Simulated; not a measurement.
**Geometry relaxation, with input and output: TaRu**

System: TaRu (Pm-3m, 8 atoms in the cell).
Method: DFT r2SCAN, scalar-relativistic, plane waves, PAW, no spin polarisation.

The structure derives from an entry of the Crystallography Open Database. It belongs to a series of runs on one base structure; here: 0 of 4 Ta sites taken by V, cell and atoms relaxed.

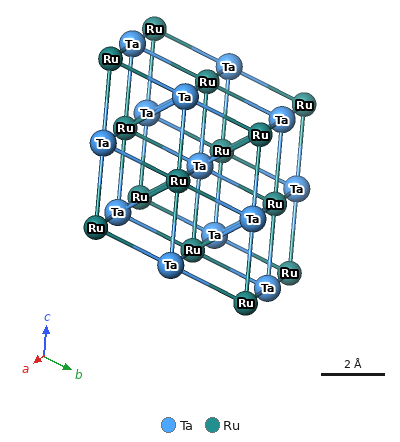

The input geometry (ball-and-stick view of the cell of the calculation, seen slightly off an axis). An atom can appear more than once, as a periodic image. Near neighbours in the periodic cell (some may lie outside the picture): Ta has 8 Ru at 2.73 Å; Ru has 8 Ta at 2.73 Å.

**The input**
```yaml
crystal:
  lattice:
    - [-3.1548630375, 3.1548630375, 3.1548630375]
    - [3.1548630375, -3.1548630375, 3.1548630375]
    - [3.1548630375, 3.1548630375, -3.1548630375]
  atoms:
    - { symbol: Ta, position: [0.5, 0.5, 0.5] }
    - { symbol: Ta, position: [0.0, 0.0, 0.5] }
    - { symbol: Ta, position: [0.0, 0.5, 0.0] }
    - { symbol: Ta, position: [0.5, 0.0, 0.0] }
    - { symbol: Ru, position: [0.0, 0.0, 0.0] }
    - { symbol: Ru, position: [0.5, 0.5, 0.0] }
    - { symbol: Ru, position: [0.5, 0.0, 0.5] }
    - { symbol: Ru, position: [0.0, 0.5, 0.5] }
basis:
  ecutwfc: 500
kpoints:
  mp_grid: { grid: [8, 8, 8] }
hamiltonian:
  xc: r2scan
scf:
  occupations: { method: gaussian, width: 0.1 }
output:
  forces: true
  stress: true
  eigenvalues: true
relax:
  adjacent_minimum: "off"
  f_tol: 0.015
  max_steps: 60
  cell: { stress_tol: 0.15 }
```

Launched with:
```bash
dft run input.yaml --threads 1 --pin off --max-ram 2560MiB --backend cpu --events-out ev --progress --plain --runs-dir out
```

**Output**
```
Engine: dft, x86_64-unknown-linux-gnu
Pseudopotentials: kind: paw
Pseudopotential: Ta, paw, valence charge 13, recommended cutoff 500 eV (meta_gga), Ta.paw
Pseudopotential: Ru, paw, valence charge 16, recommended cutoff 500 eV (meta_gga), Ru.paw
Functional definition: r2SCAN
  parameter k0 = 0.174
  parameter k1 = 0.065
  parameter a1 = 4.9479
  exchange = r2scan_x(k0 = k0, k1 = k1, a1 = a1)
  correlation = r2scan_c
Crystal: 8 atoms, lattice volume = 125.603 Å³
Basis set: ecut = 500 eV, 3151 PW (Γ), exchange–correlation on 160×160×160 points (64 copies of the dense FFT grid, shifted against one another)
Bands: 70, of which v1, the nominal top of the filled ones, is band 58 counted from 1 (57 counted from 0)
Symmetry: 192 space group operations
Space group: Pm-3m (ITA 221), of the structure as read, at distance tolerance 5.0e-5 Å
k-points: 29 of 512
Non-local potential: Ta, projectors of the file, l = 0: 3, l = 1: 2, l = 2: 2, l = 3: 1
Non-local potential: Ru, projectors of the file, l = 0: 3, l = 1: 2, l = 2: 2, l = 3: 1
PAW form: soft (Blöchl's): semilocal exchange-correlation on the pseudo side does not see the compensation charge
PAW frozen core: Ta, regenerated for the run's functional (the file was generated under x = pbe(κ = 0.804, μ = 0.2195149727645171), c = pbe(β = 0.06672455060314922))
PAW frozen core: Ru, regenerated for the run's functional (the file was generated under x = pbe(κ = 0.804, μ = 0.2195149727645171), c = pbe(β = 0.06672455060314922))
PAW one-centre angular grid: Ta, 590 points (default); XC on 160 Gauss nodes
PAW one-centre angular grid: Ru, 590 points (default); XC on 160 Gauss nodes
Initial density: superposition of atomic densities (neutral atoms: chi_scale 0, normalization atom), corrected by the library's trained network
Initial wavefunctions: pseudopotential atomic-orbital guess
Functional: x = r2scan, c = r2scan; τ floored in thin density (d = 2e-4 eV/Å³)
SCF iter   1: F=—  HF=-63342.569020 eV  |F-HF|=—  |Δ(HF+E_count)|=         —  Δρ=1.01e-2  dr2=5.45e-2  dr2_τ=1.32e-1  ethr=1.77e-3  ⟨swp⟩=5.0  Hψ=6598  notcnv=0
preconditioner: auto → Kerker (q_TF=auto, 2.692 Å⁻¹)  [metal: Δε(μ)=0.006 eV  Ē_g=4.945 eV  σ=0.100 eV  W_gap=0.03  n_scr=42 (ndim 8)  ℏωp=23.9 eV  f_vac=0.000  D(μ)=12.52/eV (n_scr^D=176)]
SCF iter   2: F=—  HF=-63342.649493 eV  |F-HF|=—  |Δ(HF+E_count)|=   8.05e-2  Δρ=6.10e-3  dr2=5.64e-2  dr2_τ=4.88e-3  ethr=4.69e-5  ⟨swp⟩=2.0  Hψ=4007  notcnv=0
SCF iter   3: F=—  HF=-63342.646604 eV  |F-HF|=—  |Δ(HF+E_count)|=   2.89e-3  Δρ=4.14e-3  dr2=7.41e-3  dr2_τ=1.99e-3  ethr=4.69e-5  ⟨swp⟩=1.9  Hψ=2277  notcnv=0
SCF iter   4: F=—  HF=-63342.649062 eV  |F-HF|=—  |Δ(HF+E_count)|=   2.46e-3  Δρ=9.20e-4  dr2=1.02e-3  dr2_τ=8.09e-5  ethr=6.39e-6  ⟨swp⟩=3.0  Hψ=3880  notcnv=0
SCF iter   5: F=—  HF=-63342.649069 eV  |F-HF|=—  |Δ(HF+E_count)|=   7.01e-6  Δρ=1.60e-4  dr2=3.67e-5  dr2_τ=3.37e-6  ethr=8.77e-7  ⟨swp⟩=2.0  Hψ=2449  notcnv=0
SCF iter   6: F=—  HF=-63342.649059 eV  |F-HF|=—  |Δ(HF+E_count)|=   9.80e-6  Δρ=3.33e-5  dr2=7.90e-7  dr2_τ=6.75e-8  ethr=3.16e-8  ⟨swp⟩=2.2  Hψ=2991  notcnv=0
SCF iter   7: F=-63342.649060 eV  HF=-63342.649060 eV  |F-HF|=1.82e-8  |Δ(HF+E_count)|=   4.56e-7  Δρ=4.47e-6  dr2=3.31e-8  dr2_τ=3.81e-9  ethr=8.62e-11  ⟨swp⟩=8.8  Hψ=8866  notcnv=0
SCF 1 converged in 7 iterations: F = -63342.649060 eV  dr2 = 3.31e-8
  greatest PAW one-centre occupation: 0.998 electrons in one spin orbital (limit 2), on the Ta atom at site 3 (counted from 0), in its partial waves of l = 0
relax step   1: F+E_penalty+E_count = -63342.64905965 eV  Δ(F+E_penalty+E_count) = +0.000e0 eV  max|allowed force component| = 1.699e-29 eV/Å  Δτ_max = 0.0000 Å  P = +0.071 GPa  Ω = 125.603 Å³  (7 SCF iters, dr2 threshold 1.00e-7 eV, accepted)
Initial density: handed on by an earlier stage of this run
Initial wavefunctions: pseudopotential atomic-orbital guess (no wavefunctions were taken with the density)
iter 1 solved again at ethr=7.23e-8 eV; its pass at ethr=3.10e-3 eV (dr2=8.39e-5 eV) is discarded
SCF iter   1: F=—  HF=-63342.649058 eV  |F-HF|=—  |Δ(HF+E_count)|=         —  Δρ=4.35e-6  dr2=3.09e-8  dr2_τ=3.03e-9  ethr=7.23e-8  ⟨swp⟩=4.0  Hψ=12609  notcnv=0
preconditioner: auto → Kerker (q_TF=auto, 2.692 Å⁻¹)  [metal: Δε(μ)=0.008 eV  Ē_g=4.948 eV  σ=0.100 eV  W_gap=0.05  n_scr=42 (ndim 8)  ℏωp=23.9 eV  f_vac=0.000  D(μ)=12.55/eV (n_scr^D=176)]
SCF iter   2: F=—  HF=-63342.649060 eV  |F-HF|=—  |Δ(HF+E_count)|=   1.85e-6  Δρ=3.09e-6  dr2=9.53e-9  dr2_τ=3.13e-9  ethr=2.67e-11  ⟨swp⟩=3.1  Hψ=4372  notcnv=0
SCF iter   3: F=—  HF=-63342.649060 eV  |F-HF|=—  |Δ(HF+E_count)|=  8.51e-10  Δρ=1.81e-6  dr2=3.66e-9  dr2_τ=2.07e-10  ethr=8.21e-12  ⟨swp⟩=2.0  Hψ=2396  notcnv=0
SCF iter   4: F=-63342.649060 eV  HF=-63342.649060 eV  |F-HF|=1.82e-10  |Δ(HF+E_count)|=  7.13e-10  Δρ=7.51e-7  dr2=4.73e-10  dr2_τ=4.05e-11  ethr=1.00e-12  ⟨swp⟩=3.4  Hψ=6830  notcnv=0
SCF 2 converged in 4 iterations: F = -63342.649060 eV  dr2 = 4.73e-10
relax step   2: F+E_penalty+E_count = -63342.64905967 eV  Δ(F+E_penalty+E_count) = -1.987e-8 eV  max|allowed force component| = 1.890e-29 eV/Å  Δτ_max = 0.0000 Å  P = +0.071 GPa  Ω = 125.603 Å³  stress off target by 7.11e-2 GPa  SCF on the basis re-selected at this cell (its energy is not comparable with the rows above)  (4 SCF iters)
```

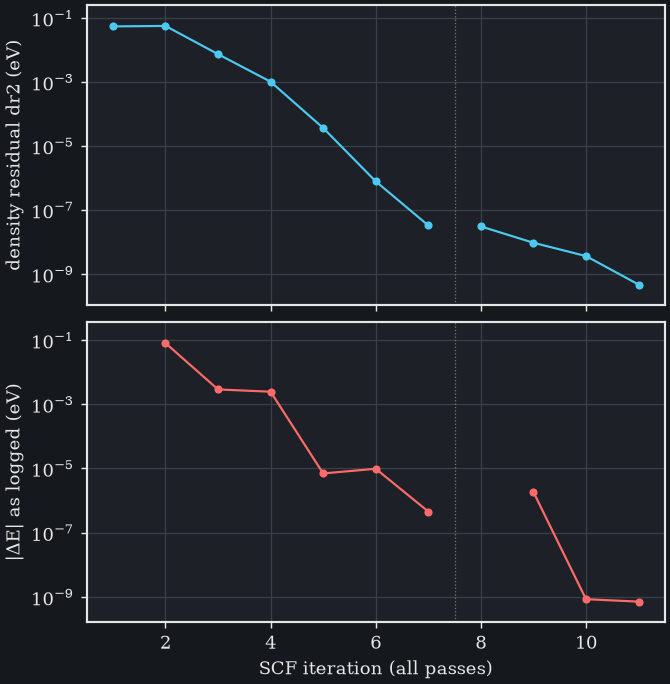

Convergence of the self-consistent field: density residual dr2 and size of the energy change against the SCF iteration. The dotted lines part the SCF passes of the relaxation: geometry steps, rejected trials and re-solves on a re-selected basis. The passes take 7 and 4 iterations.

```
basis re-selected at this cell: Δ(F+E_penalty+E_count) = -1.987e-8 eV, ΔP = +0.000 GPa vs the last step (what re-selecting the basis moved, of the pressure what is left beyond the Pulay correction that the steps carried, after the strain that the cell walked since its last selection, with what the two solves' SCF thresholds leave and, on support functions, any second-order correction that the steps lacked; it is no measure of the basis error at this ecutwfc). This SCF's stress stands 7.11e-2 GPa from its target on what of the cell is left free (relax.cell.stress_tol is 1.50e-1 GPa) and its largest allowed force component is 1.89e-29 eV/Å (relax.f_tol is 1.50e-2 eV/Å): within both
SCF converged after 4 iterations
Free energy (F): -63342.649060 eV
Harris-Foulkes:  -63342.649060 eV  (|F-HF|=1.82e-10)
Internal energy: -63342.586314 eV  (E = F + TS)
E sigma→0 (E₀):  -63342.617687 eV
Entropy (-TS):   -0.062746 eV (-7.843 meV/atom)
Fermi energy:    21.857919 eV
--- Per-component energies (eV) ---
  E_band       = -785.550395
  E_kinetic    = 3526.422158
  E_local      = -7647.025787  (includes V_loc(G=0)·N_el)
  E_nonlocal   = 1429.739684
  E_hartree    = 2569.754212
  E_xc         = -1556.352953
  E_vxc        = -1958.303592  (∫ρ·V_xc dr)
  E_paw        = -47607.863565  (= ΣΔE_a)
  E_vpaw       = -1396.066542  (= ΣTr[D̂ρ^β])
  E_aug_tail   = 0.000579  (compensation charges beyond the density's cutoff)
  E_vtau       = 120.174339  (kinetic-family band-sum trace: ∫τ·v_τ [+ j·A + Jᵃ·Aᵃ] dr)
  E_ewald      = -14052.991699
  E_core_change = -4.268943  (= ΣΔE_core)
  E_smearing   = -0.062746  (= −TS)
  E_closure    = -0.000000  (closes the sum)
  Σ components = -63342.649060   (vs F -63342.649060, Δ=0.00e0)
--- Forces (eV/Å), atoms counted from 1 ---
  atom   1  Ta     0.00000000    -0.00000000     0.00000000
  atom   2  Ta     0.00000000    -0.00000000     0.00000000
  atom   3  Ta     0.00000000    -0.00000000     0.00000000
  atom   4  Ta     0.00000000    -0.00000000    -0.00000000
  atom   5  Ru     0.00000000    -0.00000000    -0.00000000
  atom   6  Ru     0.00000000    -0.00000000    -0.00000000
  atom   7  Ru     0.00000000    -0.00000000    -0.00000000
  atom   8  Ru     0.00000000    -0.00000000    -0.00000000
  max |Σ_I F_I| component: 1.40e-28 eV/Å
--- Stress (GPa, compression-positive) ---
        0.071123       0.000000      -0.000000
        0.000000       0.071123       0.000000
        0.000000      -0.000000       0.071123
  P = ⅓ Tr σ = 0.0711 GPa (0.711 kbar)
--- Band table (eV; the first three rows and the last of 29) ---
  k-point 0: bands = ["-53.6705", "-53.6505", "-53.6505", "-53.6505", "-48.7616", "-48.7349", "-48.7349", "-48.7349", "-22.9948", "-22.9948", "-22.9948", "-22.9948", "-22.9948", "-22.9948", "-22.8667", "-22.8667", "-22.8667", "-22.8304", "-22.8304", "-22.8304", "-14.7180", "-14.7180", "-14.7180", "-14.7180", "-14.7180", "-14.7180", "-14.4404", "-14.4404", "-14.4404", "-14.4061", "-14.4061", "-14.4061", "12.3797", "15.0938", "15.0938", "15.0938", "15.4272", "15.4272", "15.4272", "15.4518", "15.4518", "17.3783", "17.3783", "17.3783", "17.3783", "17.3783", "17.3783", "19.1924", "19.1924", "19.1924", "21.4758", "21.4758", "21.4758", "21.9699", "21.9699", "21.9699", "22.1975", "22.1975", "22.1975", "22.1975", "22.1975", "22.1975", "22.9187", "22.9187", "23.5191", "23.5191", "23.5191", "26.0929", "26.0929", "26.0929"]
  k-point 1: bands = ["-53.6696", "-53.6511", "-53.6504", "-53.6504", "-48.7608", "-48.7361", "-48.7349", "-48.7349", "-22.9929", "-22.9929", "-22.9900", "-22.9879", "-22.9879", "-22.9872", "-22.8716", "-22.8688", "-22.8651", "-22.8359", "-22.8359", "-22.8315", "-14.7227", "-14.7227", "-14.7149", "-14.7089", "-14.7089", "-14.7079", "-14.4586", "-14.4515", "-14.4405", "-14.4208", "-14.4208", "-14.4089", "12.5645", "15.1717", "15.2259", "15.2259", "15.5327", "15.5559", "15.5627", "15.5627", "15.5827", "17.4217", "17.4217", "17.4287", "17.4287", "17.4386", "17.5385", "19.1131", "19.1696", "19.3081", "20.6901", "20.9160", "20.9160", "21.3123", "21.7145", "21.7145", "21.8647", "21.8647", "22.2874", "22.5361", "22.5361", "22.7002", "22.7807", "22.9214", "23.3029", "23.4594", "23.4594", "25.3904", "25.4448", "25.9786"]
  k-point 2: bands = ["-53.6672", "-53.6530", "-53.6504", "-53.6504", "-48.7584", "-48.7395", "-48.7350", "-48.7350", "-22.9880", "-22.9880", "-22.9760", "-22.9683", "-22.9683", "-22.9667", "-22.8854", "-22.8761", "-22.8604", "-22.8518", "-22.8518", "-22.8348", "-14.7339", "-14.7339", "-14.7029", "-14.6819", "-14.6819", "-14.6791", "-14.5072", "-14.4828", "-14.4610", "-14.4610", "-14.4402", "-14.4160", "13.0910", "15.2866", "15.5933", "15.5933", "15.8406", "15.8569", "15.9485", "15.9485", "15.9696", "17.5296", "17.5296", "17.5577", "17.5577", "17.6135", "18.0019", "18.8924", "19.0824", "19.5526", "19.5966", "19.9382", "19.9382", "20.2218", "20.7209", "20.7209", "21.8632", "21.8632", "22.0252", "22.4830", "22.6408", "22.6408", "22.8566", "22.9361", "23.0455", "23.2946", "23.2946", "24.0865", "24.1247", "25.0541"]
  k-point 28: bands = ["-53.6590", "-53.6590", "-53.6590", "-53.6417", "-48.7512", "-48.7512", "-48.7512", "-48.7193", "-22.9775", "-22.9775", "-22.9775", "-22.9580", "-22.9580", "-22.9580", "-22.8446", "-22.8446", "-22.8446", "-22.8446", "-22.8446", "-22.8446", "-14.8171", "-14.8171", "-14.8171", "-14.7477", "-14.7477", "-14.7477", "-14.4425", "-14.4425", "-14.4425", "-14.4425", "-14.4425", "-14.4425", "16.2300", "16.2300", "16.2300", "16.6868", "16.6868", "16.6868", "17.6396", "17.6396", "17.6396", "17.6457", "17.6457", "17.6457", "18.6097", "18.6097", "18.6097", "19.1411", "19.1411", "19.1411", "19.1411", "19.1411", "19.1411", "19.2603", "19.2603", "19.2603", "20.1976", "20.1976", "20.1976", "21.5649", "21.5649", "21.7871", "21.7871", "21.7871", "21.7871", "21.7871", "21.7871", "22.7145", "22.7145", "22.7145"]
--- Relaxed structure (1 steps of the walk, 1 accepted, 1 SCFs on fresh bases) ---
  F+E_penalty+E_count = -63342.64905967 eV   max|allowed force component| = 1.890e-29 eV/Å   (the final SCF, on the basis selected at the relaxed cell)
  cell:  # Å, volume = 125.6034 Å³
    - [-3.1548630375, 3.1548630375, 3.1548630375]
    - [3.1548630375, -3.1548630375, 3.1548630375]
    - [3.1548630375, 3.1548630375, -3.1548630375]
  atoms:
    - { symbol: Ta, position: [0.5, 0.5, 0.5] }
    - { symbol: Ta, position: [0.0, 0.0, 0.5] }
    - { symbol: Ta, position: [0.0, 0.5, 0.0] }
    - { symbol: Ta, position: [0.5, 0.0, 0.0] }
    - { symbol: Ru, position: [0.0, 0.0, 0.0] }
    - { symbol: Ru, position: [0.5, 0.5, 0.0] }
    - { symbol: Ru, position: [0.5, 0.0, 0.5] }
    - { symbol: Ru, position: [0.0, 0.5, 0.5] }
```

**Trajectory as extended XYZ (Å, eV, eV/Å), 2 frames, from step=1 to step=2**
```
8
Lattice="-3.1549 3.1549 3.1549 3.1549 -3.1549 3.1549 3.1549 3.1549 -3.1549" Properties=species:S:1:pos:R:3:forces:R:3 step=1 energy=-63342.64906 pressure_GPa=0.07
Ta    1.5774    1.5774    1.5774    0.0000   0.0000   0.0000
Ta    1.5774    1.5774   -1.5774    0.0000   0.0000   0.0000
Ta    1.5774   -1.5774    1.5774    0.0000   0.0000   0.0000
Ta   -1.5774    1.5774    1.5774    0.0000   0.0000   0.0000
Ru    0.0000    0.0000    0.0000    0.0000   0.0000   0.0000
Ru    0.0000    0.0000    3.1549    0.0000   0.0000   0.0000
Ru    0.0000    3.1549    0.0000    0.0000   0.0000   0.0000
Ru    3.1549    0.0000    0.0000    0.0000   0.0000   0.0000
8
Lattice="-3.1549 3.1549 3.1549 3.1549 -3.1549 3.1549 3.1549 3.1549 -3.1549" Properties=species:S:1:pos:R:3:forces:R:3 step=2 energy=-63342.64906 pressure_GPa=0.07
Ta    1.5774    1.5774    1.5774    0.0000   0.0000   0.0000
Ta    1.5774    1.5774   -1.5774    0.0000   0.0000   0.0000
Ta    1.5774   -1.5774    1.5774    0.0000   0.0000   0.0000
Ta   -1.5774    1.5774    1.5774    0.0000   0.0000   0.0000
Ru    0.0000    0.0000    0.0000    0.0000   0.0000   0.0000
Ru    0.0000    0.0000    3.1549    0.0000   0.0000   0.0000
Ru    0.0000    3.1549    0.0000    0.0000   0.0000   0.0000
Ru    3.1549    0.0000    0.0000    0.0000   0.0000   0.0000
```

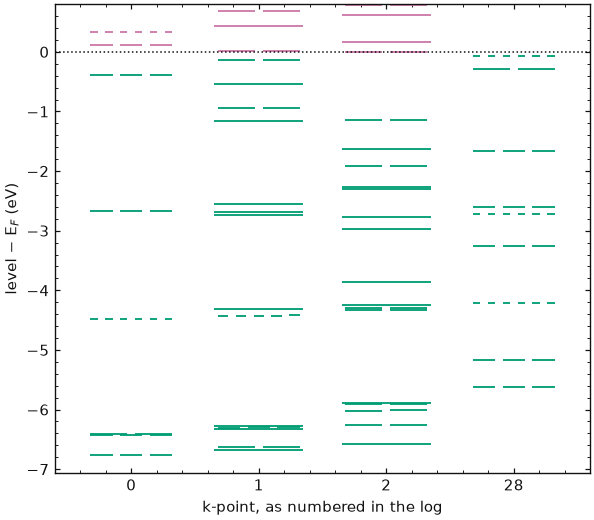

Kohn–Sham levels near the Fermi level (dotted) at the few k-points that the log prints; levels within 0.02 eV of each other stand side by side. The system is metallic on the full mesh.

**Results in brief**

- outcome: converged
- space group (tolerance 0.01 Å): Pm-3m (221)
- electrons treated: 116
- free energy: −63342.6491 eV
- Fermi energy: 21.858 eV
- gap on the k-point mesh: none (metallic)
- pressure: 0.07 GPa
- final volume: 125.60 Å³
- largest force (length of the vector) at the end: under 0.001 eV/Å
- final cell: a = 5.464 Å, b = 5.464 Å, c = 5.464 Å, α = 109.47°, β = 109.47°, γ = 109.47°
- hardware: 1 thread of Intel Xeon @ 2.50GHz (Skylake/Cascade Lake), 32 GiB of memory available, shared host
- wall time: 53 s
- peak memory: 0.86 GiB

Spin–orbit coupling is left out, which matters for Ta.
